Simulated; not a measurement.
Single-point calculation of AlGaN2 (part 2 of 2)

Continued. System: AlGaN2 (slab, 12 atoms in the cell). Method: DFT PBE, scalar-relativistic, plane waves, PAW, no spin polarisation; cutoff 420 eV, 9×9×1 k-mesh, Gaussian smearing of 0.05 eV. The structure derives from a Materials Project entry. It belongs to a series of runs on one base structure; here: (0 0 1) slab cut from the bulk.

Geometry of the input (Å; fractional positions):
```
3.1722  0.0000  0.0000
-1.5861  2.7472  0.0000
0.0000  0.0000  28.4452
Ga 0.6667  0.3333  0.2637
N  0.0000  0.0000  0.2873
Al 0.0000  0.0000  0.3544
N  0.6667  0.3333  0.3747
Ga 0.6667  0.3333  0.4445
N  0.0000  0.0000  0.4681
Al 0.0000  0.0000  0.5352
N  0.6667  0.3333  0.5555
Ga 0.6667  0.3333  0.6253
N  0.0000  0.0000  0.6489
Al 0.0000  0.0000  0.7160
N  0.6667  0.3333  0.7363
```

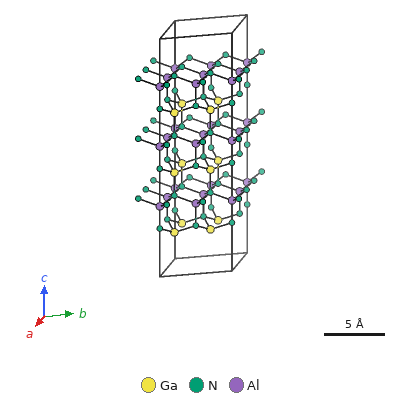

Fig. 1: The structure (ball-and-stick view of the 2 × 2 repeat of the cell, with the vacuum cut short, seen slightly off an axis; bonded neighbours outside the cell are drawn too). An atom can appear more than once, as a periodic image.

## What the program printed, continued
```
SCF iter   1: F=—  HF=-15272.952285 eV  |F-HF|=—  |Δ(HF+E_count)|=         —  Δρ=6.78e-3  dr2=2.80e0  ethr=1.77e-3  p=-0.161 e·Å  D=-1.17e-1 V/Å  ΔV_dip=3.33 eV  dr2_dipole=2.79e0  V_vac-E_F(+/−)=7.14/3.81 eV  ⟨swp⟩=8.1  Hψ=2828  notcnv=0  defer=38
efield: sawtooth ramp at fractional position 0.9800 (placed from the atoms, in the widest stretch of the axis that holds none; the zero of the levels goes with the place), width 0.0400; the density the first Hamiltonian is built on has a dipole p = -0.161 e·Å; the dipole correction subtracts the counter field D = -1.17e-1 V/Å, which shifts the + side's vacuum level by +3.33 eV against the − side's; the planar-averaged density in the ramp window peaks in size at 4.8e-5 e/Å³
preconditioner: auto → LDOS  [insulator: Δε(μ)=0.076 eV  Ē_g=14.786 eV  σ=0.050 eV  W_gap=0.59  n_scr=20 (ndim 8)  ℏωp=20.8 eV  f_vac=0.414  D(μ)=5.25/eV (n_scr^D=16)  ε∞_Penn≈3.0  β→1.0]
SCF iter   2: F=—  HF=-15356.018390 eV  |F-HF|=—  |Δ(HF+E_count)|=    8.31e1  Δρ=2.30e-1  dr2=8.72e3  ethr=1.77e-3  p=-0.919 e·Å  D=-6.71e-1 V/Å  ΔV_dip=19.09 eV  dr2_dipole=1.06e4  V_vac-E_F(+/−)=12.29/-6.79 eV  ⟨swp⟩=16.9  Hψ=4710  notcnv=0  defer=58  recentre
SCF iter   3: F=—  HF=-15273.005712 eV  |F-HF|=—  |Δ(HF+E_count)|=    8.30e1  Δρ=1.63e-2  dr2=7.22e0  ethr=1.77e-3  p=-0.182 e·Å  D=-1.33e-1 V/Å  ΔV_dip=3.77 eV  dr2_dipole=7.74e0  V_vac-E_F(+/−)=7.21/3.43 eV  ⟨swp⟩=7.3  Hψ=2054  notcnv=0  defer=64
SCF iter   4: F=—  HF=-15272.928044 eV  |F-HF|=—  |Δ(HF+E_count)|=   7.77e-2  Δρ=6.32e-3  dr2=2.46e-1  ethr=1.77e-3  p=-0.161 e·Å  D=-1.18e-1 V/Å  ΔV_dip=3.35 eV  dr2_dipole=1.77e-1  V_vac-E_F(+/−)=7.22/3.87 eV  ⟨swp⟩=2.8  Hψ=868  notcnv=0  defer=58
SCF iter   5: F=—  HF=-15272.917722 eV  |F-HF|=—  |Δ(HF+E_count)|=   1.03e-2  Δρ=3.62e-3  dr2=1.10e0  ethr=3.15e-4  p=-0.146 e·Å  D=-1.07e-1 V/Å  ΔV_dip=3.04 eV  dr2_dipole=1.12e0  V_vac-E_F(+/−)=7.26/4.22 eV  ⟨swp⟩=3.6  Hψ=984  notcnv=0  defer=65  recentre
SCF iter   6: F=—  HF=-15272.927402 eV  |F-HF|=—  |Δ(HF+E_count)|=   9.68e-3  Δρ=9.80e-3  dr2=2.18e0  ethr=3.15e-4  p=-0.155 e·Å  D=-1.13e-1 V/Å  ΔV_dip=3.22 eV  dr2_dipole=2.28e0  V_vac-E_F(+/−)=7.28/4.06 eV  ⟨swp⟩=2.2  Hψ=649  notcnv=0  defer=65
SCF iter   7: F=—  HF=-15272.909625 eV  |F-HF|=—  |Δ(HF+E_count)|=   1.78e-2  Δρ=4.55e-3  dr2=3.45e-1  ethr=3.15e-4  p=-0.142 e·Å  D=-1.03e-1 V/Å  ΔV_dip=2.94 eV  dr2_dipole=3.26e-1  V_vac-E_F(+/−)=7.33/4.38 eV  ⟨swp⟩=2.8  Hψ=716  notcnv=0  defer=66
SCF iter   8: F=—  HF=-15272.906454 eV  |F-HF|=—  |Δ(HF+E_count)|=   3.17e-3  Δρ=2.34e-3  dr2=3.18e-1  ethr=3.15e-4  p=-0.135 e·Å  D=-9.88e-2 V/Å  ΔV_dip=2.81 eV  dr2_dipole=3.61e-1  V_vac-E_F(+/−)=7.36/4.55 eV  ⟨swp⟩=3.3  Hψ=713  notcnv=0  defer=65
SCF iter   9: F=—  HF=-15272.906157 eV  |F-HF|=—  |Δ(HF+E_count)|=   2.97e-4  Δρ=9.36e-4  dr2=2.35e-2  ethr=3.15e-4  p=-0.136 e·Å  D=-9.93e-2 V/Å  ΔV_dip=2.82 eV  dr2_dipole=1.53e-2  V_vac-E_F(+/−)=7.36/4.54 eV  ⟨swp⟩=1.6  Hψ=737  notcnv=0  defer=65
SCF iter  10: F=—  HF=-15272.905880 eV  |F-HF|=—  |Δ(HF+E_count)|=   2.77e-4  Δρ=7.64e-4  dr2=1.74e-2  ethr=3.01e-5  p=-0.141 e·Å  D=-1.03e-1 V/Å  ΔV_dip=2.92 eV  dr2_dipole=1.30e-2  V_vac-E_F(+/−)=7.36/4.44 eV  ⟨swp⟩=2.1  Hψ=750  notcnv=0  defer=65
SCF iter  11: F=—  HF=-15272.905754 eV  |F-HF|=—  |Δ(HF+E_count)|=   1.26e-4  Δρ=2.40e-4  dr2=1.22e-3  ethr=2.23e-5  p=-0.144 e·Å  D=-1.05e-1 V/Å  ΔV_dip=2.99 eV  dr2_dipole=9.12e-4  V_vac-E_F(+/−)=7.36/4.37 eV  ⟨swp⟩=1.9  Hψ=596  notcnv=0  defer=65
SCF iter  12: F=—  HF=-15272.905680 eV  |F-HF|=—  |Δ(HF+E_count)|=   7.39e-5  Δρ=1.59e-4  dr2=3.38e-4  ethr=1.57e-6  p=-0.145 e·Å  D=-1.06e-1 V/Å  ΔV_dip=3.02 eV  dr2_dipole=3.08e-5  V_vac-E_F(+/−)=7.36/4.34 eV  ⟨swp⟩=2.0  Hψ=715  notcnv=0  defer=65
SCF iter  13: F=—  HF=-15272.905657 eV  |F-HF|=—  |Δ(HF+E_count)|=   2.31e-5  Δρ=1.99e-4  dr2=1.59e-3  ethr=4.33e-7  p=-0.146 e·Å  D=-1.07e-1 V/Å  ΔV_dip=3.04 eV  dr2_dipole=1.81e-3  V_vac-E_F(+/−)=7.35/4.32 eV  ⟨swp⟩=1.9  Hψ=640  notcnv=0  defer=65  recentre
SCF iter  14: F=—  HF=-15272.905636 eV  |F-HF|=—  |Δ(HF+E_count)|=   2.15e-5  Δρ=9.39e-5  dr2=4.62e-5  ethr=4.33e-7  p=-0.147 e·Å  D=-1.07e-1 V/Å  ΔV_dip=3.05 eV  dr2_dipole=4.12e-6  V_vac-E_F(+/−)=7.35/4.30 eV  ⟨swp⟩=1.3  Hψ=548  notcnv=0  defer=65
SCF iter  15: F=—  HF=-15272.905595 eV  |F-HF|=—  |Δ(HF+E_count)|=   4.04e-5  Δρ=6.00e-5  dr2=3.47e-5  ethr=5.92e-8  p=-0.147 e·Å  D=-1.07e-1 V/Å  ΔV_dip=3.06 eV  dr2_dipole=2.50e-5  V_vac-E_F(+/−)=7.35/4.29 eV  ⟨swp⟩=2.1  Hψ=817  notcnv=0  defer=65
SCF iter  16: F=—  HF=-15272.905596 eV  |F-HF|=—  |Δ(HF+E_count)|=   1.26e-6  Δρ=4.49e-5  dr2=9.63e-6  ethr=4.45e-8  p=-0.147 e·Å  D=-1.07e-1 V/Å  ΔV_dip=3.06 eV  dr2_dipole=2.34e-6  V_vac-E_F(+/−)=7.35/4.29 eV  ⟨swp⟩=1.2  Hψ=546  notcnv=0  defer=65
SCF iter  17: F=—  HF=-15272.905596 eV  |F-HF|=—  |Δ(HF+E_count)|=   4.40e-7  Δρ=2.21e-5  dr2=5.99e-6  ethr=1.23e-8  p=-0.147 e·Å  D=-1.07e-1 V/Å  ΔV_dip=3.06 eV  dr2_dipole=6.03e-6  V_vac-E_F(+/−)=7.35/4.29 eV  ⟨swp⟩=2.2  Hψ=747  notcnv=0  defer=65
SCF iter  18: F=—  HF=-15272.905596 eV  |F-HF|=—  |Δ(HF+E_count)|=   5.42e-7  Δρ=1.57e-5  dr2=6.20e-6  ethr=7.68e-9  p=-0.147 e·Å  D=-1.08e-1 V/Å  ΔV_dip=3.06 eV  dr2_dipole=5.77e-6  V_vac-E_F(+/−)=7.35/4.29 eV  ⟨swp⟩=2.2  Hψ=817  notcnv=0  defer=65
SCF iter  19: F=—  HF=-15272.905596 eV  |F-HF|=—  |Δ(HF+E_count)|=   3.41e-8  Δρ=9.84e-6  dr2=2.42e-6  ethr=7.68e-9  p=-0.147 e·Å  D=-1.08e-1 V/Å  ΔV_dip=3.06 eV  dr2_dipole=2.24e-6  V_vac-E_F(+/−)=7.35/4.29 eV  ⟨swp⟩=1.0  Hψ=544  notcnv=0  defer=65
SCF iter  20: F=—  HF=-15272.905596 eV  |F-HF|=—  |Δ(HF+E_count)|=   2.47e-9  Δρ=4.28e-6  dr2=3.15e-7  ethr=3.10e-9  p=-0.147 e·Å  D=-1.08e-1 V/Å  ΔV_dip=3.06 eV  dr2_dipole=2.91e-7  V_vac-E_F(+/−)=7.35/4.29 eV  ⟨swp⟩=1.0  Hψ=544  notcnv=0  defer=65
SCF iter  21: F=-15272.905597 eV  HF=-15272.905597 eV  |F-HF|=2.02e-8  |Δ(HF+E_count)|=   3.32e-8  Δρ=1.58e-6  dr2=2.98e-8  ethr=1.28e-10  p=-0.147 e·Å  D=-1.08e-1 V/Å  ΔV_dip=3.06 eV  dr2_dipole=2.58e-8  V_vac-E_F(+/−)=7.35/4.29 eV  ⟨swp⟩=25.8  Hψ=6458  notcnv=0
SCF 1 converged in 21 iterations: F = -15272.905597 eV  dr2 = 2.98e-8
  greatest PAW one-centre occupation: 0.995 electrons in one spin orbital (limit 2), on the Ga atom at site 4 (counted from 0), in its partial waves of l = 2
WARN: The output density's exchange-correlation potential varies sharply where the density is thin. Do not read a vacuum level from v_tot or v_xc, or from such a field of the output density. On a cell that repeats whose density bears no net charge and no dipole along the vacuum's axis use v_es (v_loc + v_h of the components); under efield.dipole_correction with no amplitude use v_es + v_field, which holds any external_charges[].barrier, or the levels of the report's work_function block, which leave it out; under a non-zero efield.amplitude the vacuum is tilted and has no level; on a cell that repeats and bears such a dipole with no correction it is tilted too, and efield.dipole_correction with no amplitude gives each side of its ramp a level where efield: is served; in a cell that repeats whose density bears a net charge (total_charge, or a fill off its count) it is curved and has none; of a slab under crystal.periodic whose density bears no net charge use v_es, which has a level on each side, short of where the two are joined; of another it falls or rises all the way out and has none; of a slab beside external_charges read slab_vacuum_level instead, which it has where they leave it neutral. The grid or the basis barely resolves most such structure, and the values can differ between equally converged runs; as a rule a tighter scf.convergence.dr2_threshold does not remove it. Where the density itself ripples (under the LDA too) a higher basis.ecutwfc lessens it. The files hold the spikes' plane waves up to the density's cutoff. Files: v_tot_of_output_density and the like, and their columns of v_z.tsv (output.write_potential); v_xc_of_output_density and the like, and their columns of v_comp_z.tsv (output.write_potential_components). Measured: with its Gaussian average of σ = 0.25 Å subtracted twice, the exchange-correlation potential is over 0.1 eV at 7 of the grid points where the equally averaged density (valence and model cores) is under 1e-3 e/Å³, and 0.253 eV at the most among them, at an averaged density of 3.1e-7 e/Å³. The input density's (outcome.potential() and, of a run that writes arrays, v_tot and v_xc) is over 0.1 eV, so measured, at 124 points of its own thin density, 0.230 eV at the most. See output.write_potential in the manual, Limitations
SCF converged after 21 iterations
Free energy (F): -15272.905597 eV
Harris-Foulkes:  -15272.905597 eV  (|F-HF|=2.02e-8)
Internal energy: -15272.890992 eV  (E = F + TS)
E sigma→0 (E₀):  -15272.898294 eV
Entropy (-TS):   -0.014604 eV (-1.217 meV/atom)
Fermi energy:    2.409036 eV
Dipole field:    D = -0.107710 V/Å  (p = -0.147557 e·Å, saw-weighted, corrected)
Work function:   Φ+ = 7.3547 eV   Φ− = 4.2909 eV
Levels:          The Fermi level and band energies are counted from a zero that moves with the ramp; work functions are not
--- Per-component energies (eV) ---
  E_band       = -557.563926
  E_kinetic    = 1208.415709
  E_local      = -71728.398748  (includes V_loc(G=0)·N_el)
  E_nonlocal   = 1588.454420
  E_hartree    = 35238.790774
  E_xc         = -687.195407
  E_vxc        = -719.849817  (∫ρ·V_xc dr)
  E_paw        = -8144.339495  (= ΣΔE_a)
  E_vpaw       = -1379.212218  (= ΣTr[D̂ρ^β])
  E_aug_tail   = 0.000432  (compensation charges beyond the density's cutoff)
  E_efield     = 0.007947  (sawtooth field / dipole correction)
  E_vefield    = -4.561605  (∫n·V_field dr)
  E_ewald      = 27251.373377
  E_smearing   = -0.014604  (= −TS)
  E_closure    = 0.000000  (closes the sum)
  Σ components = -15272.905597   (vs F -15272.905597, Δ=0.00e0)
--- Forces (eV/Å), atoms counted from 1 ---
  atom   1  Ga    -0.00000000     0.00000000    -0.17548920
  atom   2  N      0.00000000    -0.00000000    -0.21143244
  atom   3  Al     0.00000000    -0.00000000     0.71157536
  atom   4  N     -0.00000000    -0.00000000    -0.53162197
  atom   5  Ga     0.00000000     0.00000000     0.51836309
  atom   6  N     -0.00000000    -0.00000000    -0.52746627
  atom   7  Al     0.00000000    -0.00000000     0.57333948
  atom   8  N     -0.00000000     0.00000000    -0.56342591
  atom   9  Ga     0.00000000     0.00000000     0.64330511
  atom  10  N     -0.00000000    -0.00000000    -0.72049952
  atom  11  Al     0.00000000    -0.00000000     2.10453436
  atom  12  N     -0.00000000     0.00000000    -1.82120508
  max |Σ_I F_I| component: 2.30e-5 eV/Å
--- Stress (GPa, compression-positive) ---
       -0.315527      -0.000000       0.000000
       -0.000000      -0.315527       0.000000
        0.000000       0.000000       0.438357
  P = ⅓ Tr σ = -0.0642 GPa (-0.642 kbar)
--- Band table (eV; the first three rows and the last of 12) ---
  k-point 0: bands = ["-14.9977", "-14.2838", "-13.8101", "-13.2440", "-13.1936", "-13.1936", "-13.0077", "-13.0077", "-12.8693", "-12.7691", "-12.2849", "-12.2849", "-12.0475", "-12.0475", "-11.6245", "-11.2641", "-11.2641", "-11.0246", "-11.0246", "-11.0091", "-10.2809", "-5.3941", "-4.2259", "-3.2651", "-1.2216", "-0.4734", "-0.4734", "-0.0091", "-0.0091", "0.0587", "0.5192", "0.5192", "0.9246", "0.9246", "1.5670", "1.8186", "1.8186", "1.9449", "2.4611", "2.4611", "4.3275", "5.1273", "5.8672", "6.1384", "6.6500", "7.0587", "8.3862", "8.4360", "9.7754", "9.9615", "10.3765"]
  k-point 1: bands = ["-14.9040", "-14.1778", "-13.7441", "-13.1942", "-13.1776", "-13.1371", "-13.0208", "-13.0031", "-12.7836", "-12.7049", "-12.2636", "-12.2574", "-12.0659", "-12.0477", "-11.5484", "-11.2427", "-11.2373", "-11.0533", "-11.0250", "-10.9006", "-10.1901", "-5.2304", "-4.1231", "-3.2271", "-1.4850", "-1.0802", "-0.6894", "-0.6438", "-0.2090", "-0.1552", "0.1159", "0.3337", "0.3527", "0.7956", "1.0090", "1.6332", "1.8331", "1.8676", "2.1933", "2.3755", "4.8746", "5.6549", "6.3168", "6.7340", "6.9388", "7.6430", "8.5705", "8.7770", "9.2165", "9.8852", "10.0207"]
  k-point 2: bands = ["-14.6938", "-13.9154", "-13.5783", "-13.1740", "-13.1461", "-13.0407", "-12.9815", "-12.8704", "-12.5709", "-12.5102", "-12.2142", "-12.1565", "-12.0746", "-12.0428", "-11.3487", "-11.1929", "-11.1407", "-11.0523", "-11.0204", "-10.6379", "-9.9404", "-4.7916", "-4.0453", "-3.3137", "-2.6729", "-2.1939", "-1.6909", "-1.2734", "-1.0439", "-0.7696", "-0.5143", "-0.3110", "-0.0184", "0.3101", "0.4730", "0.9708", "1.2264", "2.1489", "2.1526", "2.2677", "5.6537", "6.3601", "6.8297", "7.2160", "7.5953", "8.1515", "8.5230", "8.9154", "9.1018", "9.3479", "9.6986"]
  k-point 11: bands = ["-14.4071", "-13.5231", "-13.1672", "-13.0932", "-13.0400", "-12.9713", "-12.9597", "-12.4928", "-12.2034", "-12.1125", "-12.0575", "-11.9778", "-11.5133", "-11.2399", "-11.1804", "-11.0901", "-11.0364", "-10.5028", "-10.3622", "-9.4021", "-9.3251", "-5.3925", "-4.5773", "-4.2067", "-4.0434", "-3.5081", "-3.5064", "-3.0254", "-2.8599", "-2.2583", "-1.8833", "-1.4750", "-1.4515", "-1.3534", "-0.6773", "-0.2030", "-0.1782", "0.6519", "2.5316", "3.3512", "5.6890", "6.8692", "7.8638", "7.8756", "8.0294", "8.3689", "8.8166", "9.0799", "9.1423", "9.7037", "10.0825"]
```

## Key numbers

| quantity | value |
| --- | --- |
| outcome | converged |
| electrons treated | 78 |
| free energy | −15272.9056 eV |
| work function, top face | 7.35 eV |
| work function, bottom face | 4.29 eV |
| Fermi energy | 2.409 eV |
| gap on the k-point mesh | none (metallic) |
| work function (upper face) | 7.35 eV |
| largest force (length of the vector) | 2.105 eV/Å |
| hardware | 1 thread of Intel Xeon (Sapphire Rapids), 192 GiB of memory available, shared host |
| wall time | 30 s |
| peak memory | 0.51 GiB |

## Remarks

Notes on the run: the exchange-correlation potential is rough where the density is thin.
